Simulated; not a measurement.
## Band-structure calculation, with input and output: ZnCu₂SnS₄

System: ZnCu₂SnS₄ (8 atoms in the cell).
Method: DFT PBEsol, scalar-relativistic, plane waves, PAW, no spin polarisation.

The structure derives from an entry of the Crystallography Open Database. Figures and captions count atoms from 1; the log counts them from 0 in places.

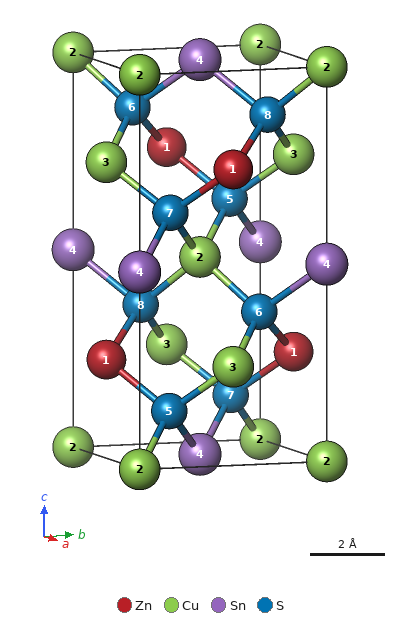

**Figure 1.** The input geometry (ball-and-stick view of the cell 2 times as large as that of the calculation, set on its symmetry axes, seen slightly off an axis; atoms are numbered from 1 in the order of the input). An atom can appear more than once, as a periodic image. Near neighbours in the periodic cell (some may lie outside the picture): Zn has 4 S at 2.33 Å; Cu has 4 S at 2.27 Å; Sn has 4 S at 2.45 Å; S has 2 Cu at 2.27 Å, 1 Sn at 2.45 Å and 1 Zn at 2.33 Å.

Input
```yaml
crystal:
  lattice:
    - [-2.6869559122, 2.6869559122, 5.3771131502]
    - [2.6869559122, -2.6869559122, 5.3771131502]
    - [2.6869559122, 2.6869559122, -5.3771131502]
  atoms:
    - { symbol: Zn, position: [0.25, 0.75, 0.5] }
    - { symbol: Cu, position: [0.0, 0.0, 0.0] }
    - { symbol: Cu, position: [0.75, 0.25, 0.5] }
    - { symbol: Sn, position: [0.5, 0.5, 0.0] }
    - { symbol: S, position: [0.3703906683, 0.8985119886, 1.0090793936] }
    - { symbol: S, position: [0.1014880114, 0.110567405, 0.4718786797] }
    - { symbol: S, position: [0.889432595, 0.3613112746, -0.0090793936] }
    - { symbol: S, position: [0.6386887254, 0.6296093317, 0.5281213203] }
basis:
  ecutwfc: 420
kpoints:
  mp_grid: { grid: [10, 10, 10] }
  band_path:
    path:
      - [[0.0, 0.0, 0.0], [0.0, 0.0, 0.5], [0.25, 0.25, 0.25], [0.0, 0.5, 0.0], [0.0, 0.0, 0.0], [0.5, 0.5, -0.5], [0.3124256, 0.6875744, -0.3124256]]
      - [[-0.3124256, 0.3124256, 0.3124256], [0.0, 0.0, 0.0]]
      - [[0.0, 0.0, 0.5], [-0.1248512, 0.1248512, 0.5]]
      - [[0.5, 0.5, -0.1248512], [0.5, 0.5, -0.5]]
    npoints: 14
hamiltonian:
  xc: pbesol
scf:
  occupations: { method: gaussian, width: 0.01 }
  n_extra_bands: 20
output:
  forces: true
  stress: true
  eigenvalues: true
  populations: true
  dos: { projected: true, de: 0.02, nscf_kmesh: { grid: [15, 15, 15] } }
  bader: true
  write_density: true
  write_potential: true
  elf: true
  volumetric_format: npy
```

Hardware: 2 threads of Intel Xeon (Sapphire Rapids), 32 GiB of memory available, shared host.

Run as:
```bash
dft run input.yaml --threads 2 --pin off --max-ram 5120MiB --backend cpu --events-out ev --progress --plain --runs-dir out
```

Log
```
scf.n_extra_bands = 20 over 44 filled bands (N_el = 88.0): the run solves 64 bands
Engine: dft, x86_64-unknown-linux-gnu
Pseudopotentials: kind: paw
Pseudopotential: Zn, paw, valence charge 12, recommended cutoff 420 eV (normal), Zn.paw
Pseudopotential: Cu, paw, valence charge 19, recommended cutoff 420 eV (normal), Cu.paw
Pseudopotential: Sn, paw, valence charge 14, recommended cutoff 420 eV (normal), Sn.paw
Pseudopotential: S, paw, valence charge 6, recommended cutoff 420 eV (normal), S.paw
Functional definition: PBEsol
  exchange = pbesol_x
  correlation = pbesol_c
Crystal: 8 atoms, lattice volume = 155.285 Å³
Basis set: ecut = 420 eV, 2977 PW (Γ), exchange–correlation on 90×90×90 points (8 copies of the dense FFT grid, shifted against one another)
Bands: 64, of which v1, the nominal top of the filled ones, is band 44 counted from 1 (43 counted from 0)
Symmetry: 4 space group operations
Space group: I-4 (ITA 82), of the structure as read, at distance tolerance 5.4e-5 Å
k-points: 144 of 1000 (time reversal used)
Non-local potential: Zn, projectors of the file, l = 0: 2, l = 1: 2, l = 2: 3, l = 3: 1
Non-local potential: Cu, projectors of the file, l = 0: 3, l = 1: 2, l = 2: 3, l = 3: 1
Non-local potential: Sn, projectors of the file, l = 0: 2, l = 1: 2, l = 2: 2, l = 3: 2
Non-local potential: S, projectors of the file, l = 0: 2, l = 1: 2, l = 2: 2
PAW form: soft (Blöchl's): semilocal exchange-correlation on the pseudo side does not see the compensation charge
PAW frozen core: Zn, regenerated for the run's functional, and the local potential with it (the file was generated under x = pbe(κ = 0.804, μ = 0.2195149727645171), c = pbe(β = 0.06672455060314922))
PAW frozen core: Cu, regenerated for the run's functional, and the local potential with it (the file was generated under x = pbe(κ = 0.804, μ = 0.2195149727645171), c = pbe(β = 0.06672455060314922))
PAW frozen core: Sn, regenerated for the run's functional, and the local potential with it (the file was generated under x = pbe(κ = 0.804, μ = 0.2195149727645171), c = pbe(β = 0.06672455060314922))
PAW frozen core: S, regenerated for the run's functional, and the local potential with it (the file was generated under x = pbe(κ = 0.804, μ = 0.2195149727645171), c = pbe(β = 0.06672455060314922))
PAW one-centre angular grid: Zn, 590 points (default); XC on 64 Gauss nodes
PAW one-centre angular grid: Cu, 590 points (default); XC on 64 Gauss nodes
PAW one-centre angular grid: Sn, 590 points (default); XC on 64 Gauss nodes
PAW one-centre angular grid: S, 110 points (default); XC on 64 Gauss nodes
Initial density: superposition of atomic densities (neutral atoms: chi_scale 0, normalization atom), corrected by the library's trained network
Initial wavefunctions: pseudopotential atomic-orbital guess
Functional: x = pbesol(κ = 0.804, μ = 0.12345679012345678), c = pbesol(β = 0.046)
SCF iter   1: F=—  HF=-25951.684157 eV  |F-HF|=—  |Δ(HF+E_count)|=         —  Δρ=9.20e-3  dr2=9.91e-2  ethr=1.77e-3  ⟨swp⟩=6.2  Hψ=40469  notcnv=0  defer=1152
preconditioner: auto → Resta (q_TF=auto, 2.482 Å⁻¹)  ε∞=4.4  [insulator: Δε(μ)=0.041 eV  Ē_g=13.737 eV  σ=0.010 eV  W_gap=1.00  n_scr=36 (ndim 8)  ℏωp=25.3 eV  f_vac=0.029  D(μ)=0.00/eV (n_scr^D=0)  ε∞_Penn≈4.4]
SCF iter   2: F=—  HF=-25951.680507 eV  |F-HF|=—  |Δ(HF+E_count)|=   3.65e-3  Δρ=8.91e-3  dr2=8.81e-2  ethr=1.13e-4  ⟨swp⟩=2.2  Hψ=17763  notcnv=0  defer=2089
SCF iter   3: F=—  HF=-25951.662705 eV  |F-HF|=—  |Δ(HF+E_count)|=   1.78e-2  Δρ=3.16e-3  dr2=1.14e-2  ethr=1.00e-4  ⟨swp⟩=2.0  Hψ=10351  notcnv=0  defer=2089
SCF iter   4: F=—  HF=-25951.660692 eV  |F-HF|=—  |Δ(HF+E_count)|=   2.01e-3  Δρ=7.82e-4  dr2=7.87e-4  ethr=1.30e-5  ⟨swp⟩=2.0  Hψ=12761  notcnv=0  defer=2092
SCF iter   5: F=—  HF=-25951.660562 eV  |F-HF|=—  |Δ(HF+E_count)|=   1.31e-4  Δρ=2.67e-4  dr2=1.16e-4  ethr=8.94e-7  ⟨swp⟩=2.0  Hψ=11079  notcnv=0  defer=2092
SCF iter   6: F=—  HF=-25951.660608 eV  |F-HF|=—  |Δ(HF+E_count)|=   4.69e-5  Δρ=3.30e-4  dr2=1.19e-4  ethr=1.31e-7  ⟨swp⟩=2.0  Hψ=10875  notcnv=0  defer=2092
SCF iter   7: F=—  HF=-25951.660601 eV  |F-HF|=—  |Δ(HF+E_count)|=   7.33e-6  Δρ=1.12e-4  dr2=1.35e-5  ethr=1.31e-7  ⟨swp⟩=2.0  Hψ=9402  notcnv=0  defer=2092
SCF iter   8: F=—  HF=-25951.660682 eV  |F-HF|=—  |Δ(HF+E_count)|=   8.09e-5  Δρ=3.41e-5  dr2=1.22e-6  ethr=1.53e-8  ⟨swp⟩=2.0  Hψ=9632  notcnv=0  defer=2092
SCF iter   9: F=—  HF=-25951.660683 eV  |F-HF|=—  |Δ(HF+E_count)|=   7.94e-7  Δρ=1.34e-5  dr2=2.47e-7  ethr=1.39e-9  ⟨swp⟩=2.0  Hψ=10854  notcnv=0  defer=2092
SCF iter  10: F=-25951.660683 eV  HF=-25951.660683 eV  |F-HF|=1.21e-9  |Δ(HF+E_count)|=   9.73e-8  Δρ=1.93e-6  dr2=4.72e-9  ethr=1.14e-10  ⟨swp⟩=16.0  Hψ=70386  notcnv=0
SCF 1 converged in 10 iterations: F = -25951.660683 eV  dr2 = 4.72e-9
  greatest PAW one-centre occupation: 1.000 electrons in one spin orbital (limit 2), on the Cu atom at site 1 (counted from 0), in its partial waves of l = 0
```

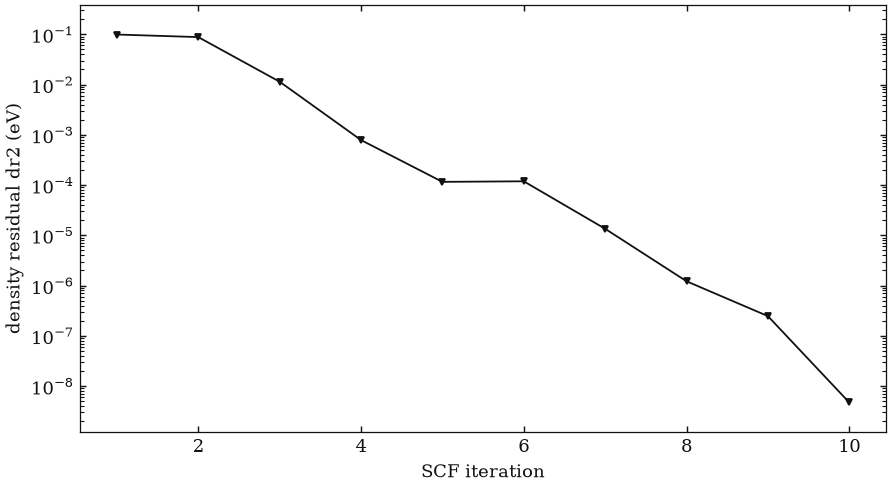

**Figure 2.** Convergence of the self-consistent field: density residual dr2 against the SCF iteration. The residual falls almost steadily, with no more than small rises.

```
NSCF: frozen V_eff on 130 k-points
NSCF: frozen V_eff on 456 k-points
SCF converged after 10 iterations
Free energy (F): -25951.660683 eV
Harris-Foulkes:  -25951.660683 eV  (|F-HF|=1.21e-9)
Internal energy: -25951.660683 eV  (E = F + TS)
E sigma→0 (E₀):  -25951.660683 eV
Fermi energy:    8.474101 eV
--- Per-component energies (eV) ---
  E_band       = -1081.833391
  E_kinetic    = 1348.035702
  E_local      = -14850.365726  (includes V_loc(G=0)·N_el)
  E_nonlocal   = 1495.834709
  E_hartree    = 6672.599509
  E_xc         = -1075.591274
  E_vxc        = -727.647394  (∫ρ·V_xc dr)
  E_paw        = -11458.735229  (= ΣΔE_a)
  E_vpaw       = -1692.889183  (= ΣTr[D̂ρ^β])
  E_aug_tail   = 0.000193  (compensation charges beyond the density's cutoff)
  E_ewald      = -8085.180962
  E_core_change = 1.742396  (= ΣΔE_core)
  E_smearing   = -0.000000  (= −TS)
  E_closure    = -0.000000  (closes the sum)
  Σ components = -25951.660683   (vs F -25951.660683, Δ=0.00e0)
--- Forces (eV/Å), atoms counted from 1 ---
  atom   1  Zn     0.00000000    -0.00000000     0.00000000
  atom   2  Cu    -0.00000000    -0.00000000     0.00000000
  atom   3  Cu    -0.00000000     0.00000000     0.00000000
  atom   4  Sn    -0.00000000     0.00000000     0.00000000
  atom   5  S     -0.00096016    -0.00320967     0.00244789
  atom   6  S     -0.00320967     0.00096016    -0.00244789
  atom   7  S      0.00096016     0.00320967     0.00244789
  atom   8  S      0.00320967    -0.00096016    -0.00244789
  max |Σ_I F_I| component: 6.25e-17 eV/Å
--- Stress (GPa, compression-positive) ---
       -0.011089       0.000000      -0.000000
       -0.000000      -0.011089      -0.000000
       -0.000000      -0.000000      -0.007508
  P = ⅓ Tr σ = -0.0099 GPa (-0.099 kbar)
--- Band table (eV; the first three rows and the last of 144) ---
  k-point 0: bands = ["-103.2090", "-103.1923", "-60.8146", "-60.7501", "-60.7501", "-60.7256", "-60.7256", "-60.7158", "-13.8225", "-13.8179", "-13.8179", "-13.7400", "-13.7347", "-6.2988", "-4.7090", "-4.6867", "-4.6867", "0.2290", "1.1645", "1.2319", "1.2513", "1.2513", "1.3560", "2.4825", "3.0614", "3.2783", "3.7373", "3.8447", "3.8447", "4.4060", "4.4060", "4.8814", "4.8814", "4.9127", "5.9961", "6.0723", "6.2907", "6.5728", "6.5797", "6.5797", "6.7736", "8.3685", "8.3685", "8.4196", "8.5286", "10.1943", "11.0765", "11.9992", "11.9992", "13.1267", "13.5366", "13.6159", "13.6159", "14.1927", "15.0881", "15.0881", "15.1521", "15.2603", "18.0830", "18.8584", "18.9672", "18.9990", "18.9990", "19.2249"]
  k-point 1: bands = ["-103.2090", "-103.1924", "-60.8146", "-60.7501", "-60.7501", "-60.7256", "-60.7256", "-60.7158", "-13.8226", "-13.8180", "-13.8179", "-13.7398", "-13.7346", "-6.2407", "-4.7449", "-4.7201", "-4.7035", "0.2665", "1.1710", "1.2265", "1.2359", "1.2596", "1.3602", "2.4551", "2.9510", "3.2641", "3.6349", "3.8283", "4.1190", "4.3274", "4.4232", "4.7852", "4.9081", "5.0009", "6.0539", "6.1236", "6.3172", "6.4361", "6.5339", "6.7121", "6.8551", "7.7842", "8.2792", "8.3442", "9.0704", "10.4555", "11.2896", "11.9273", "12.0145", "13.1992", "13.3543", "13.5459", "13.8460", "14.0618", "14.7370", "14.8683", "15.9236", "15.9790", "17.6905", "18.1301", "18.3964", "18.4486", "18.7649", "19.0231"]
  k-point 2: bands = ["-103.2091", "-103.1924", "-60.8146", "-60.7501", "-60.7501", "-60.7256", "-60.7256", "-60.7158", "-13.8229", "-13.8182", "-13.8180", "-13.7395", "-13.7345", "-6.0746", "-4.8807", "-4.8041", "-4.7087", "0.3161", "1.1779", "1.2100", "1.2320", "1.2790", "1.3592", "2.2961", "2.7457", "3.3866", "3.4646", "3.8229", "4.3030", "4.3731", "4.4676", "4.6789", "4.9983", "5.1426", "6.1326", "6.2681", "6.3298", "6.4262", "6.5125", "6.8480", "7.0204", "7.3063", "7.9299", "8.2683", "9.4633", "10.9458", "11.5651", "11.9120", "12.1319", "13.0389", "13.3391", "13.6960", "13.8882", "13.9659", "15.0194", "15.2604", "16.3799", "16.4633", "16.9819", "17.1614", "17.4942", "17.7903", "18.1758", "18.3572"]
  k-point 143: bands = ["-103.2091", "-103.1924", "-60.8146", "-60.7501", "-60.7501", "-60.7256", "-60.7256", "-60.7158", "-13.8227", "-13.8176", "-13.8176", "-13.7400", "-13.7347", "-5.7506", "-5.4643", "-4.7032", "-4.7032", "0.1039", "1.1151", "1.2109", "1.2109", "1.2953", "1.5932", "2.2071", "3.6040", "3.6054", "4.0536", "4.1387", "4.1387", "4.4239", "4.4239", "4.9109", "4.9868", "4.9868", "5.8951", "6.2007", "6.2384", "6.3441", "7.0259", "7.1433", "7.1489", "7.1489", "7.4440", "7.4440", "9.5868", "10.2384", "10.2384", "10.5618", "11.5870", "11.7514", "12.5656", "12.6013", "14.8953", "14.8953", "15.6301", "16.1126", "16.1126", "16.2904", "17.9764", "18.2467", "18.6180", "19.2398", "19.5161", "19.5161"]
--- Löwdin populations: 8 sites ---
  site symbol       q [e]
     0     Zn     10.7359
     1     Cu     18.3922
     2     Cu     18.3944
     3     Sn     13.2665
     4      S      6.6192
     5      S      6.6192
     6      S      6.6192
     7      S      6.6192
  spilling = 0.008344 (of n_electrons = 88.000000)
--- Bader charges: 8 sites ---
  site symbol  charge [e]  shift [e]
     0     Zn      0.8303     0.0034
     1     Cu      0.4574     0.0006
     2     Cu      0.4546     0.0007
     3     Sn      1.3710     0.0006
     4      S     -0.7783     0.0013
     5      S     -0.7784     0.0013
     6      S     -0.7783     0.0013
     7      S     -0.7784     0.0013
  estimated error of the sums over rays = 3.5e-4 e
```

File bader_charges.tsv
```
# site	symbol	x_ang	y_ang	z_ang	partial_charge_e	electrons	volume_ang3	relative_density_drop	shared_charge_e	partial_wave_shift_e
# quadrature_error_electrons = 3.5e-4
0	Zn	2.6870	0.0000	2.6886	0.83034	29.16966	13.59	-	0.83034	0.00340
1	Cu	0.0000	0.0000	0.0000	0.45738	28.54262	14.06	-	0.45738	0.00063
2	Cu	0.0000	2.6870	2.6886	0.45465	28.54535	14.03	-	0.45465	0.00069
3	Sn	0.0000	0.0000	5.3771	1.37103	48.62897	19.23	-	1.37103	0.00062
4	S	4.1304	1.2923	1.3971	-0.77834	16.77834	23.59	-	-0.77834	0.00134
5	S	1.2923	1.2435	-1.3971	-0.77836	16.77836	23.59	-	-0.77836	0.00133
6	S	-1.4434	1.3946	6.7742	-0.77834	16.77834	23.59	-	-0.77834	0.00134
7	S	1.3946	1.4434	3.9800	-0.77836	16.77836	23.59	-	-0.77836	0.00133
```

File populations.tsv
```
# site	symbol	l	j	q
# orbitals = lowdin
# n_electrons = 88.000000
# spilling = 0.008344
0	Zn	0_4S	-	0.767926
0	Zn	2_3D	-	9.967927
1	Cu	0_3S	-	1.997240
1	Cu	0_4S	-	0.616036
1	Cu	1_3P	-	5.999015
1	Cu	2_3D	-	9.779905
2	Cu	0_3S	-	1.997229
2	Cu	0_4S	-	0.616635
2	Cu	1_3P	-	5.999017
2	Cu	2_3D	-	9.781535
3	Sn	0_5S	-	1.312813
3	Sn	1_5P	-	1.960933
3	Sn	2_4D	-	9.992744
4	S	0_3S	-	1.771389
4	S	1_3P	-	4.847803
5	S	0_3S	-	1.771389
5	S	1_3P	-	4.847803
6	S	0_3S	-	1.771389
6	S	1_3P	-	4.847803
7	S	0_3S	-	1.771389
7	S	1_3P	-	4.847803
```

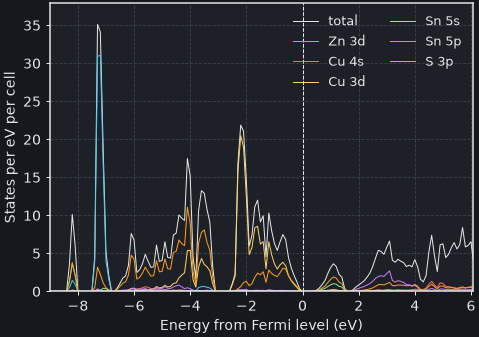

**Figure 3.** Density of states (projected on Löwdin-orthogonalised atomic shells), with energies from the Fermi level.

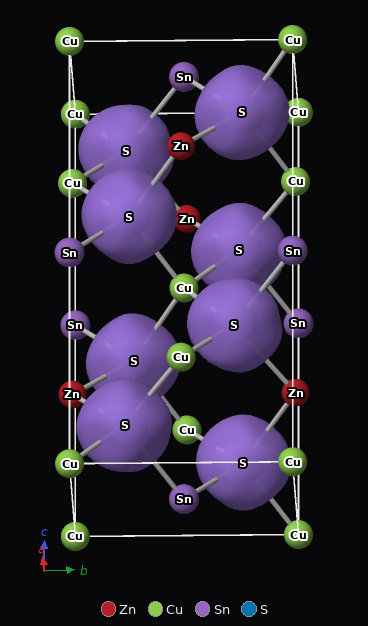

**Figure 4.** Isosurface of the electron localisation function at 0.7 (purple), seen at an oblique angle. Core shells and regions of very low density are left out. Sticks mark near contacts. The outline is the cell set on symmetry axes. Along the contacts the grid gives the following. Cu–S (2.27 Å): the ELF is about 0.45 at the midpoint. Zn–S (2.33 Å): the ELF is about 0.55 at the midpoint. The plotted fields are those of the smooth pseudo-waves, so they aren't physical inside the PAW spheres.

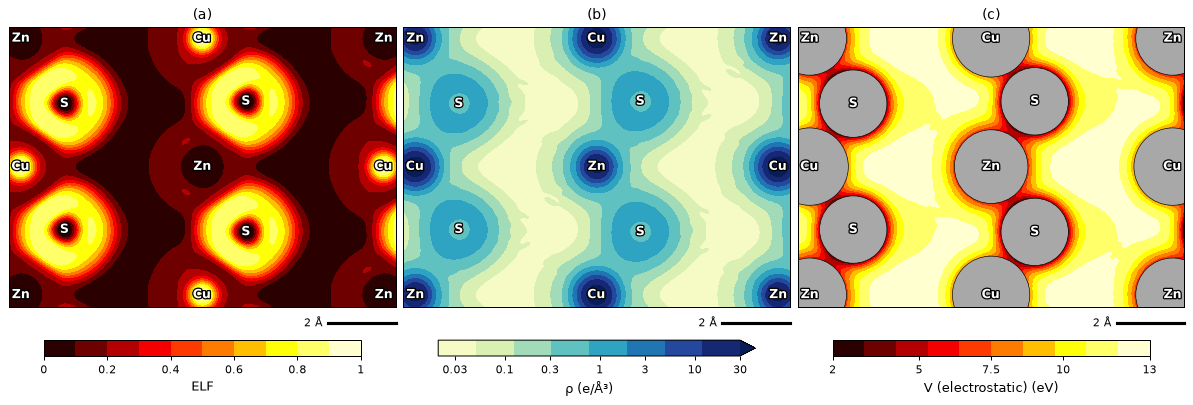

**Figure 5.** (a) electron localisation function; (b) valence pseudo-density; (c) electrostatic potential (local pseudopotential plus Hartree) felt by an electron on the (110) plane of the conventional cell. Grey discs, where drawn, cover atomic cores. Cu–S (2.27 Å): the density is about 0.56 e/Å³ at the midpoint; the ELF is about 0.45 at the midpoint. Zn–S (2.33 Å): the density is about 0.52 e/Å³ at the midpoint; the ELF is about 0.55 at the midpoint. Away from the nuclei the density in this plane falls to 0.01 e/Å³ at its lowest. The strong features right at Cu lie inside the PAW spheres (semicore, d or f shells) and say nothing about bonding. Outside the cores the potential energy rises away from the atoms and is highest about 2.2 Å from the nearest atoms; outside the discs it spans about 10 eV, and its zero is arbitrary.

Key numbers

- outcome: converged
- space group (tolerance 0.01 Å): I-4 (82)
- electrons treated: 88
- free energy: −25951.6607 eV
- Fermi energy: 8.474 eV
- gap on the k-point mesh: 0.11 eV
- gap on the band path: 0.11 eV
- pressure: −0.01 GPa
- largest force (length of the vector): 0.004 eV/Å
- wall time: 4.4 min (CPU time 8.8 min)
- peak memory: 2.5 GiB
